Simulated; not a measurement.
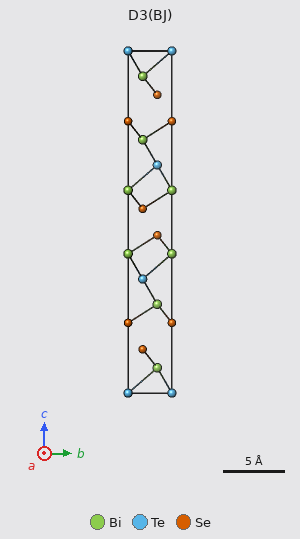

Solid Bi2TeSe2 (set up in R-3m), relaxed (cell and atoms) with several dispersion corrections. The picture shows the result with D3(BJ). Style: ball-and-stick. Shown: the conventional cell (3 times the calculation's cell), along the a axis. Lengths and directions refer to the drawn axes.

Computed with an electronic-structure code: PBEsol, built-in PAW. Settings: plane-wave cutoff 420 eV; k-point mesh 7 × 7 × 7; occupations fermi-dirac; smearing width 0.05 eV; no spin polarisation; cell and atoms relaxed; force threshold 0.01 eV/Å.

```csv
dispersion correction,volume (Å³/atom),a (Å),c (Å)
D3(BJ),28.244,4.167,28.170
D3(BJ)-ATM,28.398,4.173,28.242
none,?,?,?
D4,28.792,4.190,28.412
```

Question: One row is withheld. What does the calculation give there?

Answer: With none the volume is the largest of the series, above D4 (28.792). The calculation gives 29.825 Å³/atom (a = 4.220 Å, c = 29.007 Å). In order of volume: D3(BJ) < D3(BJ)-ATM < D4 < none; the spread is 5.6 %.

Whether another phase lies lower wasn't checked.

Timing: 4 timed runs behind this (inputs of 5 atoms) took 1.8 to 2 min of wall time each, on 2 threads of Intel Xeon at 2.5 GHz (Skylake/Cascade Lake). Of these: PBEsol cell relaxation, 1.8 min; PBEsol+D3(BJ) cell relaxation, 2 min. Each time covers all that its run computed. The hosts were shared, so the times are rough. The program was a development build.
